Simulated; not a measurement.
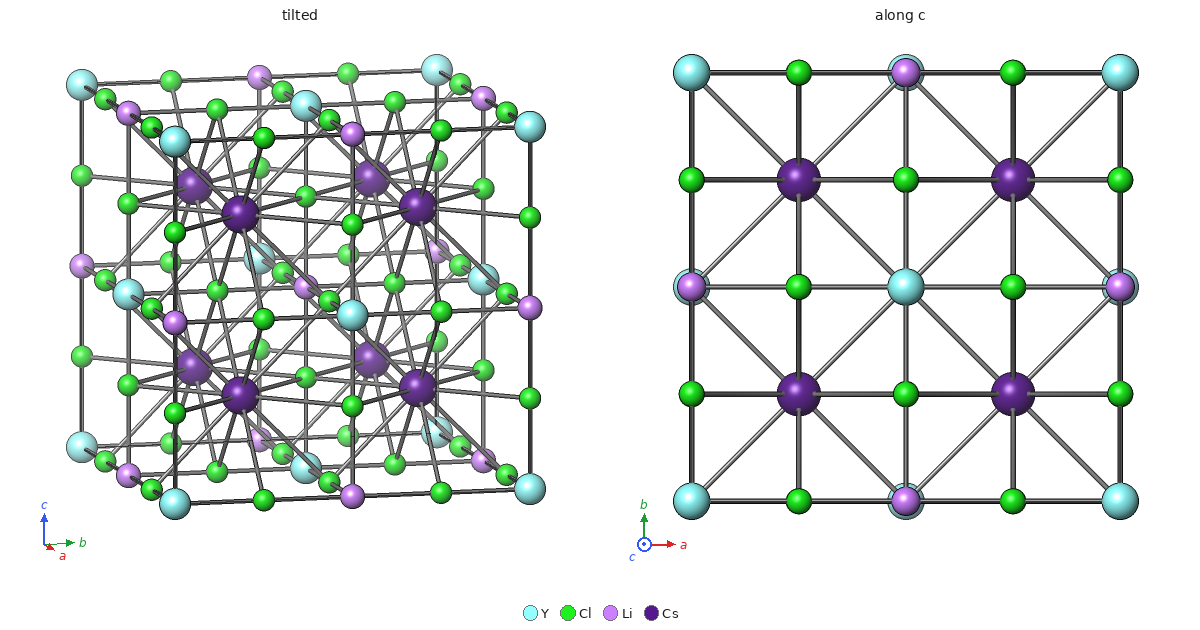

We look at a ball-and-stick model of the crystal slightly off an axis and along the c axis. One conventional unit cell is framed, with atoms on its boundary repeated. Cell: a = 10.62 Å, b = 10.62 Å, c = 10.62 Å, α = 90.00°, β = 90.00°, γ = 90.00°.

Shown is a structure as deposited in the Crystallography Open Database, scaled to 103.9 % of the listed volume, as it stood before any relaxation. It was the input of a calculation with the program.

Give a description of the structure.

Answer. Chemical formula Cs2LiYCl6. Its lattice is face-centred cubic, its space group Fm-3m (No. 225). Structure type: double perovskite (elpasolite, K₂NaAlF₆ type). The cell has 40 atoms, namely 8 Cs, 4 Li, 4 Y, 24 Cl. The neighbours of Y are six Cl in an octahedral arrangement at about 2.7 Å. Cl is coordinated by four Cs, one Y and one Li in a distorted octahedral arrangement (about 3.8 Å to Cs, 2.7 Å to Y, 2.6 Å to Li). Li is surrounded by six Cl in an octahedral arrangement at about 2.6 Å. The coordination shell of Cs holds twelve Cl in a cuboctahedral arrangement at about 3.8 Å. With all bonds counted the structure is a three-dimensional framework. Leaving out the bonds to Cs and Li, what remains is separate YCl6 groups.

Method: DFT, PAW plane waves, PBE; a cutoff energy of 420 eV, k-points about 0.26 Å⁻¹ apart, Fermi-Dirac smearing of 0.1 eV, no spin polarisation.

Is the electronic structure metallic or gapped?

Answer. An insulator at this level, with a gap of 4.89 eV on the k-mesh.

What does a Bader analysis give?

Answer. Cs +0.87 e; Li +0.92 e; Y +2.11 e; Cl -0.79 e.

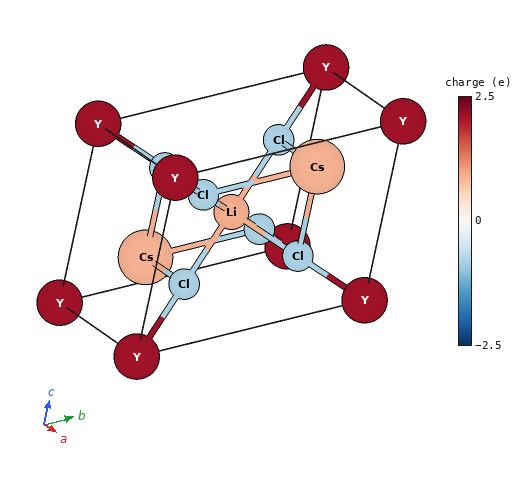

The atoms coloured by those charges. The run's cell of 10 atoms is drawn, so axes and origin can differ from the first picture.

Is this an equilibrium geometry for the method given?

Answer. No. The largest force is 0.11 eV/Å, on Cl. The pressure is -0.2 GPa, so the cell would contract.

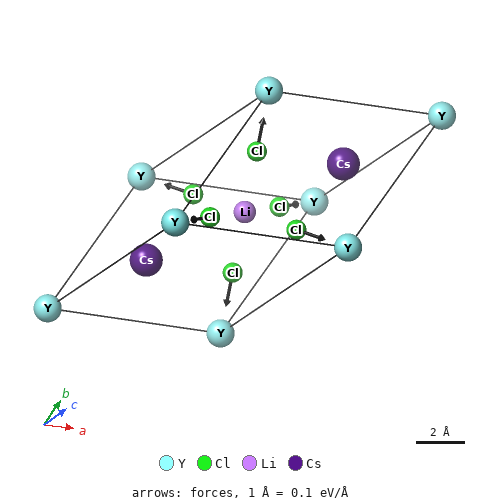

The forces as arrows. The run's cell of 10 atoms is drawn, so axes and origin can differ from the first picture.

The run behind this (10 atoms in its input) needed 78 s (wall time) on one thread (processor not recorded). The program was a development build.
